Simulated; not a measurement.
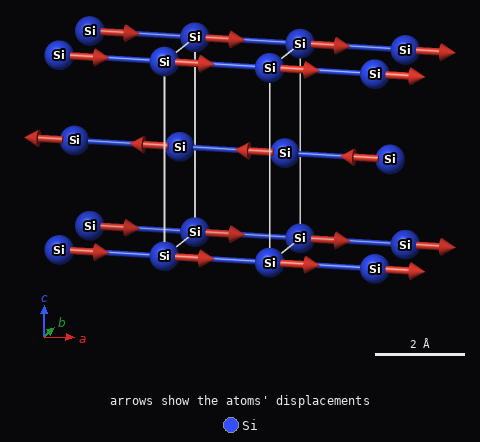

Normal modes of a crystal of Si, space group P6/mmm (No. 191), at the zone centre of a doubled cell. The levels lie at 119, 140, 299 cm⁻¹. One mode is drawn. The red arrows are the displacements of the atoms (eigenvector over the root of the mass), of arbitrary overall length and sign. Style: ball-and-stick. Shown: the cell of the calculation, slightly off an axis.

These are results of DFT LDA, scalar-relativistic, plane waves, PAW, not measurements. Settings: plane-wave cutoff 420 eV; k-point mesh 24 × 22 × 14; occupations gaussian; smearing width 0.15 eV; no spin polarisation.

To which level does it belong?

Answer. The level at 140 cm⁻¹. This is a non-degenerate mode, level 2 of 3, counted from below (the three translations aside). All motion is along a of the drawn cell; atoms of one kind move against one another, with no net shift of their sublattice. It changes sign from one half of the doubled cell to the other: it belongs to the zone boundary, q = (0, 1/2, 0) in the reciprocal vectors of the undoubled cell.

The LDA phonon run behind this needed 13 s of wall time on 2 threads of AMD EPYC 9R45 (Zen 5), with a peak memory of 1.1 GiB. Command: `dft run input.yaml --threads 2 --pin off --max-ram 5120MiB --backend cpu --events-out ev --progress --plain --runs-dir out`. The host was shared with other jobs. The program was a development build.
